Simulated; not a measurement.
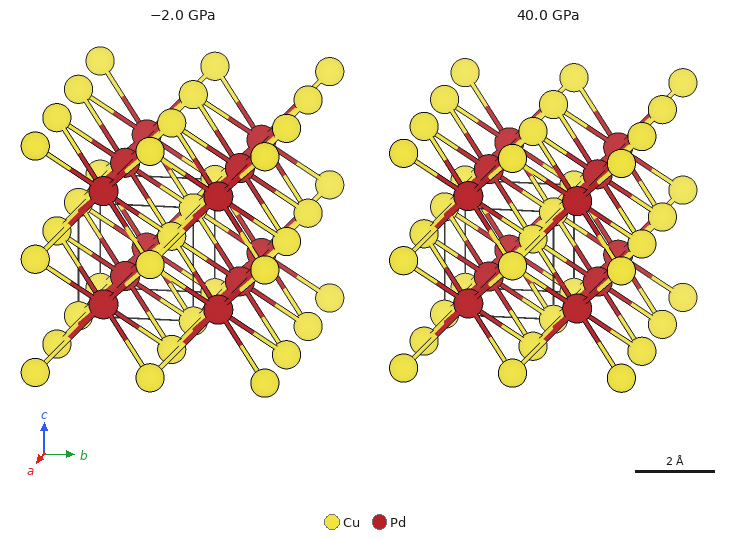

A crystal of CuPd (set up in Pm-3m), relaxed (cell and atoms) at several target pressures. The picture shows the first and the last member. A ball-and-stick model of the cell of the calculation, repeated 3 × 2 × 2 with one cell outlined, seen slightly off an axis.

Computed with an electronic-structure code: DFT PBEsol, scalar-relativistic, plane waves, PAW. Settings: plane-wave cutoff 420 eV; k-point mesh 14 × 14 × 14; occupations gaussian; smearing width 0.1 eV; no spin polarisation; cell and atoms relaxed; force threshold 0.008 eV/Å.

```json
{"pressure (GPa)": "−2.0", "volume (Å³/atom)": "13.139", "a (Å)": "2.973"}
{"pressure (GPa)": "0.0", "volume (Å³/atom)": "12.986", "a (Å)": "2.961"}
{"pressure (GPa)": "2.0", "volume (Å³/atom)": "12.852", "a (Å)": "2.951"}
{"pressure (GPa)": "5.0", "volume (Å³/atom)": "?", "a (Å)": "?"}
{"pressure (GPa)": "10.0", "volume (Å³/atom)": "12.382", "a (Å)": "2.915"}
{"pressure (GPa)": "20.0", "volume (Å³/atom)": "11.914", "a (Å)": "2.878"}
{"pressure (GPa)": "40.0", "volume (Å³/atom)": "11.207", "a (Å)": "2.819"}
```

Question: Fill in the missing row.

Answer: Murnaghan's form V = V₀(1 + B′P/B₀)^(−1/B′), with V₀ = 12.986 Å³ from the row at zero pressure, fits the other rows with B₀ = 187 GPa and B′ = 4.83 (largest miss 0.010 Å³). At 5.0 GPa it gives 12.986 × (1 + 4.83 × 5.0/187)^(−1/4.83) = 12.664 Å³ per atom. The calculation gives 12.663 Å³/atom (a = 2.937 Å). The estimate is 0.001 Å³/atom too high. From the first member to the last: Cu–Pd 2.575 → 2.442 Å.

The whole series:

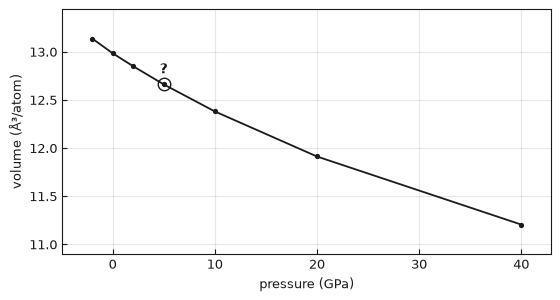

Whether another phase lies lower wasn't checked.

Cost: 7 of the runs behind this (inputs of 2 atoms) took 8.8 to 14 s of wall time each (median 9.4 s), on one thread of Arm Neoverse V1 or Arm Neoverse V2. Among them: PBEsol cell relaxation, 14 s. Launch command of the longest: `dft run input.yaml --threads 1 --pin off --max-ram 3072MiB --backend cpu --events-out ev --progress --plain --runs-dir out`. The hosts were shared with other jobs. The program was a development build.
